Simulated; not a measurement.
The coordinates of a crystal:

```
CELL_PARAMETERS angstrom
0.00000 6.18774 -6.18774
-6.18774 0.00000 -6.18774
-6.18774 6.18774 0.00000
ATOMIC_POSITIONS crystal
In 0.00000 0.00000 0.00000
In 0.49012 0.00998 0.00060
In 0.99289 0.50636 0.00068
In 0.49169 0.51259 0.98848
In 0.99669 0.99994 0.50156
In 0.49027 0.00288 0.50578
In 0.99729 0.50943 0.49462
In 0.48147 0.50770 0.50779
Sb 0.24136 0.25726 0.25648
Sb 0.74484 0.25222 0.24854
Sb 0.23994 0.75591 0.24834
Sb 0.74245 0.75485 0.25592
Sb 0.24055 0.26521 0.74224
Sb 0.73838 0.25919 0.76104
Sb 0.24732 0.75548 0.74972
Sb 0.74682 0.76316 0.74125
```

Summarise the structure in words.

Answer. It has the composition InSb. Space group: P1, with no symmetry beyond the lattice. It is a distorted form of a face-centred cubic structure, space group Fm-3m (No. 225) within 0.25 Å: rock salt (NaCl type). Counting shared atoms by their share gives 8 In, 8 Sb, or 16 atoms. Each In atom has six Sb in a distorted octahedral arrangement at 2.98 to 3.21 Å around it. The Sb atoms are each bonded to six In in a distorted octahedral arrangement at 2.98 to 3.21 Å. The bonds build a three-dimensional framework.

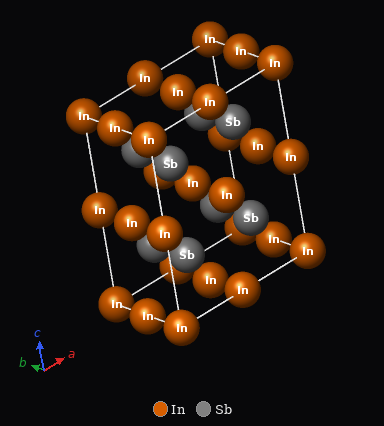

View slightly off an axis, drawn as a spheres-only model. The frame is the unit cell; atoms at its boundary are shown with their periodic copies. Colours: indium orange, antimony grey.

The structure comes from a structure listed in the Materials Project. The cell is a frame of a molecular-dynamics run on it. It was run through an electronic-structure code as a DFT input.
